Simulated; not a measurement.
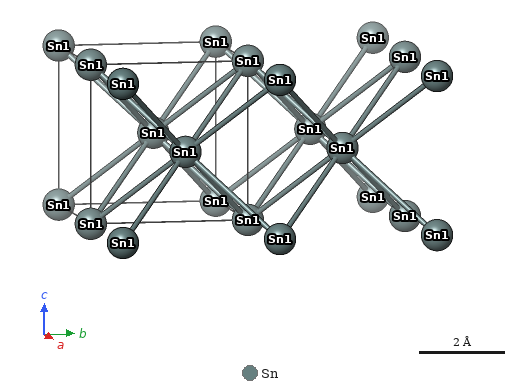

This is a symmetric starting cell of Sn. The picture is a ball-and-stick view of the conventional cell (2 times the calculation's cell), repeated 2 × 2 × 1 with one cell outlined, seen slightly off an axis. Lengths and directions refer to the drawn axes.

Method: DFT PBEsol, scalar-relativistic, plane waves, PAW. (plane-wave cutoff 420 eV; k-point mesh 15 × 15 × 15; occupations gaussian; smearing width 0.1 eV; no spin polarisation)

The variant: The cell is strained by +15.4 % along [1 1 −1] and −2.6 % across it (volume +9.5 %), the atoms keeping their fractional coordinates. No relaxation follows. The starting cell wasn't computed here and needn't be at equilibrium, so the pressure needn't be due to the change alone.

Question: What does the calculation give for the changed structure?

Answer: The pressure is −4.5 GPa (not all of it need come from the change, since the unchanged cell can be under pressure at this level too). The principal stresses (compression positive) are −5.4 GPa along [1 1 −1] and −4.1 GPa across it. All forces vanish by symmetry. Some distances before and after: Sn–Sn 3.282 → 3.267 to 3.787 Å. The space group (tolerance 0.01 Å) goes from Im-3m (No. 229) to R-3m (No. 166).

The changed structure in the same view:

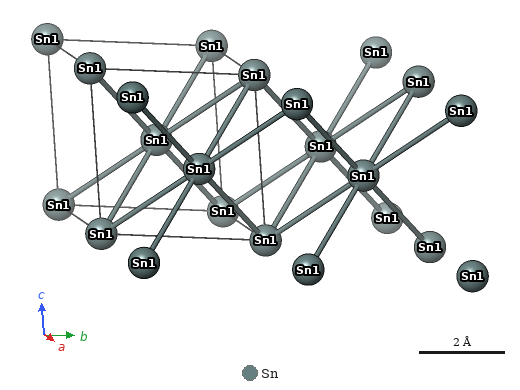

The PBEsol single point behind this took 28 s on one thread (processor not recorded). Command: `dft run input.yaml --threads 1 --pin off --max-ram 1331MiB --backend cpu --events-out ev --progress --plain --runs-dir out`. The program was a development build.
